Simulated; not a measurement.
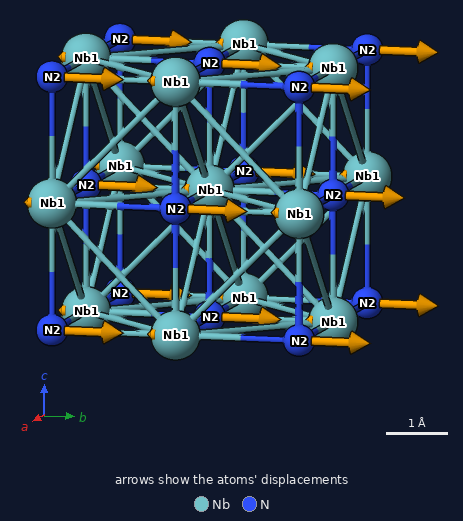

One vibrational mode of crystalline NbN relaxed at 40 GPa at the zone centre. Displacements are drawn as orange arrows; their common scale and sign are arbitrary. Style: ball-and-stick. Shown: the conventional cell (4 times the calculation's cell), from a free direction. Lengths and directions refer to the drawn axes.

Theory: DFT PBEsol, scalar-relativistic, plane waves, PAW.

The input:
```yaml
crystal:
  lattice:
    - [0.0, 2.1207905005, 2.1207905005]
    - [2.1207905005, 0.0, 2.1207905005]
    - [2.1207905005, 2.1207905005, 0.0]
  atoms:
    - { symbol: Nb, position: [0.5, 0.5, 0.5] }
    - { symbol: "N", position: [0.0, 0.0, 0.0] }
basis:
  ecutwfc: 420
kpoints:
  mp_grid: { grid: [18, 18, 18] }
hamiltonian:
  xc: pbesol
scf:
  occupations: { method: fermi_dirac, width: 0.15 }
output:
  eigenvalues: true
phonons:
  method: dfpt
  eigenvectors: true
```

Command:
```bash
dft run input.yaml --threads 1 --pin off --max-ram 3072MiB --backend cpu --events-out ev --progress --plain --runs-dir out
```

The frequencies depend somewhat on the k-mesh and the smearing.

Give the symmetry, activity and frequency of this mode.

This is the T₁u mode (triply degenerate; one member of the set is drawn) at 65.5 meV, the only optical level, infrared-active by symmetry. The N sublattice moves against the Nb sublattice, along b; it stretches the shortest N–Nb bonds (2.12 Å); the kinetic energy is shared as N 87 %, Nb 13 %. The crystal is a metal, so free carriers screen the infrared response.

Time and hardware: the PBEsol phonon run behind this took 35 s (wall time) on one thread of Arm Neoverse V2, with a peak memory of 0.65 GiB. The host was shared, and the program was a development build.
